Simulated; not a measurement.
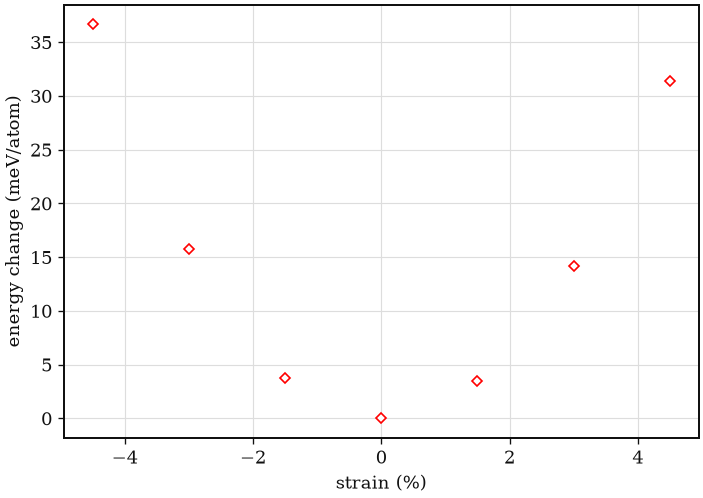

Plotted: energy change against strain.

How it was computed, with an electronic-structure code: energy, stress and cell of a relaxed crystal along a series of strains, atoms and what the cell freedom names relaxed within the symmetry; stress is positive in compression; plane waves with PAW datasets, Γ-centred k mesh; energies extrapolated to zero smearing. Level: r2SCAN, no spin polarisation.

**For which of these solids was it computed?**
A. Si₂W, I4/mmm (No. 139), 13.4 Å³/atom, strain kind uniaxial a
B. AlRu, Pm-3m (No. 221), 13.3 Å³/atom, strain kind uniaxial a
C. Au, Fm-3m (No. 225), 17.5 Å³/atom, strain kind isotropic
D. Rh, P6_3/mmc (No. 194), 13.8 Å³/atom, strain kind uniaxial c

A, Si₂W: energy change from 0.00 meV/atom to 36.64 meV/atom. The others give: Rh, energy change from 0.00 meV/atom to 63.56 meV/atom; AlRu, energy change from 0.00 meV/atom to 23.37 meV/atom; Au, energy change from 0.00 meV/atom to 79.66 meV/atom.

For Au, limits of the calculation: given cell holds a small stress on this mesh.

For Rh, limits of the calculation: given cell holds a small stress on this mesh.

Wall time of the runs with 2 to 6 atoms in the input: r2SCAN single point (10 runs), 10 to 59 s each; r2SCAN cell relaxation (18 runs), 96 s to 2.7 min each. They ran on one thread of various AMD EPYC, Arm Neoverse and Intel Xeon processors. The times give a sense of scale, and aren't a controlled comparison. The hosts were shared with other jobs. The program was a development build.
